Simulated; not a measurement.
System: zincblende AlP, space group F-43m (No. 216), 2 atoms in the primitive cell, in a cell relaxed beforehand; cubic a = 5.434 Å. Here all lengths are changed by ±0.5 %, and the atoms are carried along without relaxing. LDA, built-in PAW set, no spin polarisation, no spin-orbit coupling, 8×8×8 k mesh, 420 eV cutoff, fixed occupations.

Unstrained, the conduction levels that are followed lie 1.42 eV (X), 2.72 eV (L) and 3.23 eV (Γ) above the valence top at Γ.

How will the band edges respond?

For each 1 % of strain: +58 meV at X, −114 meV at L and −257 meV at Γ. Over dlnV = 3 % that gives deformation potentials of +1.9 eV at X, −3.8 eV at L and −8.6 eV at Γ, against the valence top.

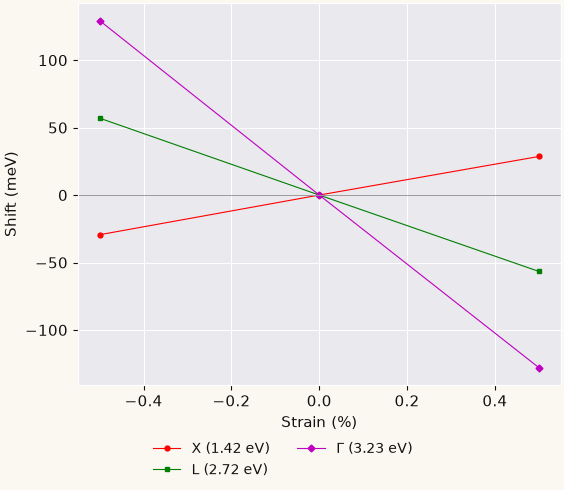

Shifts of the lowest conduction level at the points named, against the centre of the valence top at Γ (unstrained energies in the legend).

The PAW data sets were made with another functional. LDA, GGA and most meta-GGA functionals understate gaps.

Time and hardware: 3 timed runs behind this (inputs of 2 atoms) took 1.5 s of wall time each, on one thread of Arm Neoverse V2. The hosts were shared with other jobs. The program was a development build.
